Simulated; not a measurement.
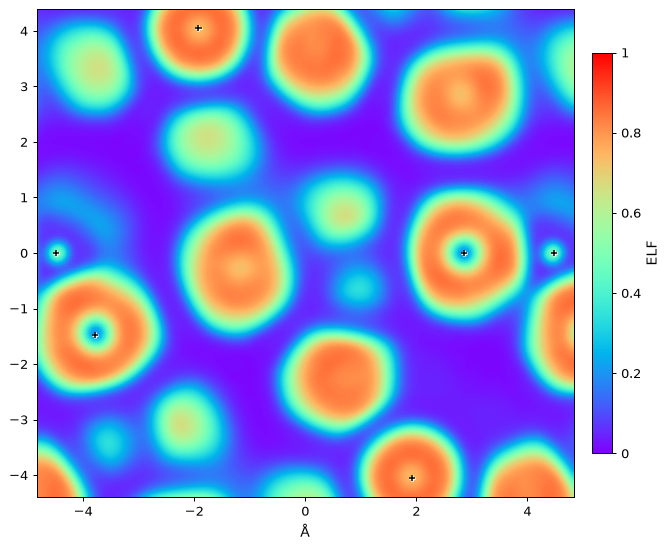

The ELF on a plane through atoms (crosses mark nuclei in the plane).

All numbers below come from DFT, PBE, plane waves, PAW.

Candidates:
A. HfSiO$_{4}$, a = 6.78 Å, b = 6.78 Å, c = 5.87 Å, α = 90.00°, β = 90.00°, γ = 90.00°. Space group I4₁/amd; a cell that goes back to a database of computed crystals (as listed there, or changed since), not necessarily the ambient phase; started from the database structure prototype, which need not be the ambient phase; changed on purpose from its base cell (epitaxial xy strain +3.0%); not relaxed (largest force 0.3 eV/Å).
B. GeSe, a = 11.24 Å, b = 3.79 Å, c = 4.62 Å, α = 90.00°, β = 90.00°, γ = 90.00°. Space group Pnma; a cell that goes back to a database of computed crystals (as listed there, or changed since), not necessarily the ambient phase; started from the database structure prototype, which need not be the ambient phase; changed on purpose from its base cell (uniaxial z strain -1.0%).

Q: Which candidate gave the map?

A: Candidate A: HfSiO$_{4}$ on the (111) plane of the conventional cell, which holds Hf, Si and O. Si–O (1.63 Å): the ELF peaks at about 0.85 between the atoms: a polar covalent bond.

Of two timed runs behind this (PBE single point; inputs of 8 to 12 atoms), the shorter took 5.3 s of wall time and the longer 12 s, on 2 threads of AMD EPYC 7R13 (Zen 3), plus one NVIDIA H100 GPU for one of the runs. The hosts were shared, and the program was a development build.
